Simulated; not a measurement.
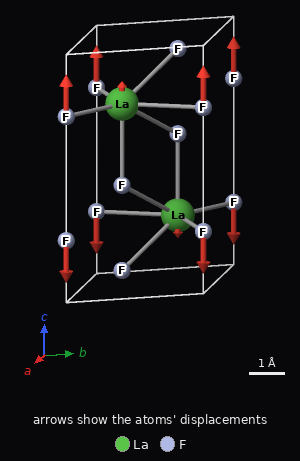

Phonons of a crystal of LaF₃, at the zone centre. The optical levels lie at 59 (×2), 125 (×2), 126 (×2), 134, 137, 216, 223 (×2), 228, 241, 247 (×2), 337 (×2), 342 (×2), 368, 430 cm⁻¹. One mode is drawn. The red arrows give the relative displacements of the atoms. The picture is a ball-and-stick view of the cell of the calculation, seen slightly off an axis.

The calculation used an electronic-structure code, DFT PBE, scalar-relativistic, plane waves, PAW. Set-up: plane-wave cutoff 420 eV; k-point mesh 6 × 6 × 4; occupations fixed; no spin polarisation.

Frequencies are those without the non-analytic (LO–TO) term.

Question: To which level does it belong?

Answer: The level at 137 cm⁻¹. This is the B₁g mode, optical level 5 of 14, counted from below, silent by symmetry (neither infrared- nor Raman-active). The F (4f) atoms stay at rest; all motion is along c; atoms of one kind move against one another, with no net shift of any sublattice; it mainly bends the F–La bonds; the kinetic energy is shared as F 64 %, La 36 %.

Timing: a run of the PBE phonon calculation behind this needed 4.6 min (wall time) on one thread of Intel Xeon 6975P-C (Granite Rapids), with a peak memory of 1.2 GiB. The host was shared, so the time is rough. The program was a development build.
